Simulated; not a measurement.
# GaN: 7 runs along one coordinate

System: GaN (R3m, 2 atoms in the cell).
Method: DFT r2SCAN, scalar-relativistic, plane waves, PAW, no spin polarisation.

The 7 runs differ only in the geometry, by a shift of atoms along one path in a fixed cell. The shift s is measured from run 4: N2 moves along the Cartesian direction (0.58, −0.58, −0.58). The structure derives from a Materials Project entry.

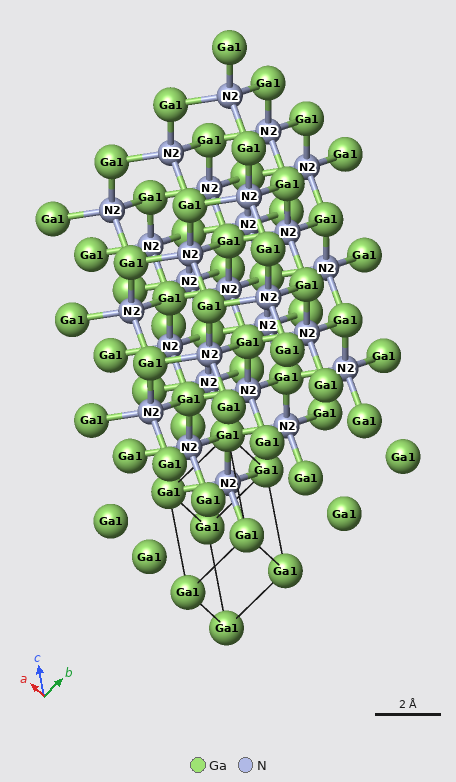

Figure 1. The structure of run 4 (ball-and-stick view of the cell of the calculation, repeated 3 × 3 × 3, seen at an oblique angle; atoms are numbered from 1 in the order of the input). An atom can appear more than once, as a periodic image.

## Input of run 4
```yaml
crystal:
  lattice:
    - [0.0, 2.2489367673, 2.2489367673]
    - [2.2489367673, 0.0, 2.2489367673]
    - [2.2489367673, 2.2489367673, 0.0]
  atoms:
    - { symbol: Ga, position: [0.0, 0.0, 0.0] }
    - { symbol: "N", position: [0.7403729463, 0.7532090179, 0.7532090179] }
basis:
  ecutwfc: 500
kpoints:
  mp_grid: { grid: [10, 10, 10] }
hamiltonian:
  xc: r2scan
scf:
  occupations: { method: gaussian, width: 0.05 }
output:
  forces: true
  stress: true
  eigenvalues: true
```

Command:
```bash
dft run input.yaml --threads 1 --pin off --max-ram 2560MiB --backend cpu --events-out ev --progress --plain --runs-dir out
```

Lattice vectors (Å) and fractional positions of run 4:
```
   0.000000    2.248937    2.248937
   2.248937    0.000000    2.248937
   2.248937    2.248937    0.000000
Ga  0.000000  0.000000  0.000000
N   0.740373  0.753209  0.753209
```

Run 6 differs from it as follows:
```diff
-    - { symbol: "N", position: [0.7403729463, 0.7532090179, 0.7532090179] }
+    - { symbol: "N", position: [0.7211188388, 0.7596270537, 0.7596270537] }
```

## Results, with one run withheld

| run | shift s of N2 (Å) | free energy per atom, from the lowest run given (meV) | pressure (GPa) | gap on the mesh (eV) | force along the path (eV/Å) |
| --- | --- | --- | --- | --- | --- |
| 1 | −0.1250 | 25.07 | 0.88 | 1.98 | 0.987 |
| 2 | −0.0750 | 5.43 | 0.24 | 2.06 | 0.563 |
| 3 | −0.0500 | 0.00 | 0.06 | 2.11 | 0.300 |
| 4 | 0.0000 | 0.17 | 0.07 | 2.14 | −0.341 |
| 5 | 0.0250 | 6.78 | 0.29 | 2.11 | −0.725 |
| 6 | 0.0500 | ? | ? | ? | ? |
| 7 | 0.0750 | 35.93 | 1.24 | 2.06 | −1.641 |

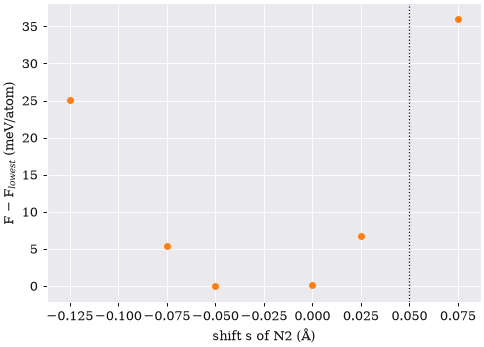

Figure 2. Free energy per atom of the runs given; the dotted line marks run 6.

Estimate the energy of run 6 from the others.

A cubic polynomial in the coordinate, fitted to the 6 runs given, misses them by at most 0.04 meV per atom. With x = s + 0.0250, it reads F = −1.9742 − 0.069748 x + 3246.7 x² + 5436.9 x³ (meV per atom). At run 6 it gives 18.58 meV per atom, and the run itself gives 18.50. The slope of the fit gives a force −dF/ds of −1.157 eV/Å along the path (summed over the atoms that move), and the printed forces give −1.157 eV/Å. The fit has its minimum at s = −0.0250 Å. The gap on the mesh lies between 1.98 eV (run 1) and 2.14 eV (run 4); run 6 has 2.09 eV. These are gaps of this functional on this mesh, which can miss the band edges; they aren't the measured gap.

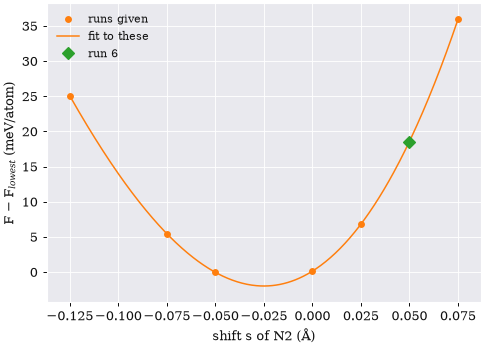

Figure 3. The fit and the withheld run.

## Output, shortened to warnings, some set-up lines, iterations and results (run 6)
```
Basis set: ecut = 500 eV, 561 PW (Γ), exchange–correlation on 96×96×96 points (64 copies of the dense FFT grid, shifted against one another)
Symmetry: 6 space group operations
k-points: 116 of 1000 (time reversal used)
Initial density: superposition of atomic densities (neutral atoms: chi_scale 0, normalization atom), corrected by the library's trained network
[...]
SCF iter   1: F=—  HF=-4176.300569 eV  |F-HF|=—  |Δ(HF+E_count)|=         —  Δρ=1.24e-2  dr2=1.35e-2  dr2_τ=9.63e-2  ethr=1.77e-3  ⟨swp⟩=4.8  Hψ=7639  notcnv=0
SCF iter   2: F=—  HF=-4176.332114 eV  |F-HF|=—  |Δ(HF+E_count)|=   3.15e-2  Δρ=4.55e-3  dr2=2.92e-3  dr2_τ=1.07e-4  ethr=7.50e-5  ⟨swp⟩=2.0  Hψ=3944  notcnv=0
SCF iter   3: F=—  HF=-4176.332194 eV  |F-HF|=—  |Δ(HF+E_count)|=   7.93e-5  Δρ=3.15e-3  dr2=7.36e-4  dr2_τ=6.10e-5  ethr=1.62e-5  ⟨swp⟩=2.0  Hψ=2864  notcnv=0
SCF iter   4: F=—  HF=-4176.332286 eV  |F-HF|=—  |Δ(HF+E_count)|=   9.28e-5  Δρ=7.53e-4  dr2=1.00e-4  dr2_τ=3.15e-5  ethr=4.09e-6  ⟨swp⟩=3.0  Hψ=2559  notcnv=0
SCF iter   5: F=—  HF=-4176.332277 eV  |F-HF|=—  |Δ(HF+E_count)|=   9.80e-6  Δρ=1.43e-4  dr2=4.46e-6  dr2_τ=2.53e-7  ethr=5.57e-7  ⟨swp⟩=2.1  Hψ=1973  notcnv=0
SCF iter   6: F=—  HF=-4176.332274 eV  |F-HF|=—  |Δ(HF+E_count)|=   2.19e-6  Δρ=9.80e-5  dr2=2.11e-6  dr2_τ=1.18e-7  ethr=2.48e-8  ⟨swp⟩=2.0  Hψ=2283  notcnv=0
SCF iter   7: F=—  HF=-4176.332274 eV  |F-HF|=—  |Δ(HF+E_count)|=   2.84e-7  Δρ=4.76e-5  dr2=5.02e-7  dr2_τ=5.39e-9  ethr=1.17e-8  ⟨swp⟩=1.0  Hψ=1508  notcnv=0
SCF iter   8: F=-4176.332274 eV  HF=-4176.332274 eV  |F-HF|=1.45e-8  |Δ(HF+E_count)|=   9.12e-8  Δρ=1.00e-5  dr2=2.33e-8  dr2_τ=1.90e-10  ethr=5.56e-10  ⟨swp⟩=2.9  Hψ=5301  …
SCF 1 converged in 8 iterations: F = -4176.332274 eV  dr2 = 2.33e-8
SCF converged after 8 iterations
Free energy (F): -4176.332274 eV
Harris-Foulkes:  -4176.332274 eV  (|F-HF|=1.45e-8)
Internal energy: -4176.332274 eV  (E = F + TS)
E sigma→0 (E₀):  -4176.332274 eV
Fermi energy:    10.593849 eV
--- Per-component energies (eV) ---
  E_band       = -15.157752
  E_kinetic    = 247.158443
  E_local      = -1949.387525  (includes V_loc(G=0)·N_el)
  E_nonlocal   = 476.353367
  E_hartree    = 899.295257
  E_xc         = -121.804647
  E_vxc        = -143.684757  (∫ρ·V_xc dr)
  E_paw        = -2137.150953  (= ΣΔE_a)
  E_vpaw       = -452.040585  (= ΣTr[D̂ρ^β])
  E_aug_tail   = -0.000022  (compensation charges beyond the density's cutoff)
  E_vtau       = 7.854640  (kinetic-family band-sum trace: ∫τ·v_τ [+ j·A + Jᵃ·Aᵃ] dr)
  E_ewald      = -1590.113559
  E_core_change = -0.682634  (= ΣΔE_core)
  E_smearing   = -0.000000  (= −TS)
  E_closure    = -0.000000  (closes the sum)
  Σ components = -4176.332274   (vs F -4176.332274, Δ=0.00e0)
--- Forces (eV/Å), atoms counted from 1 ---
  atom   1  Ga     0.66815418    -0.66815418    -0.66815418
  atom   2  N     -0.66815462     0.66815462     0.66815462
  max |Σ_I F_I| component: 4.42e-7 eV/Å
--- Stress (GPa, compression-positive) ---
        0.670167      -3.138207      -3.138207
       -3.138207       0.670167       3.138207
       -3.138207       3.138207       0.670167
  P = ⅓ Tr σ = 0.6702 GPa (6.702 kbar)
```

Cost: 7 timed runs behind this (r2SCAN single point; inputs of 2 atoms) took 8.4 to 11 s of wall time each (median 9 s), on one thread of Intel Xeon Platinum 8259CL (Skylake/Cascade Lake). The hosts were shared, so the times are rough. The program was a development build.
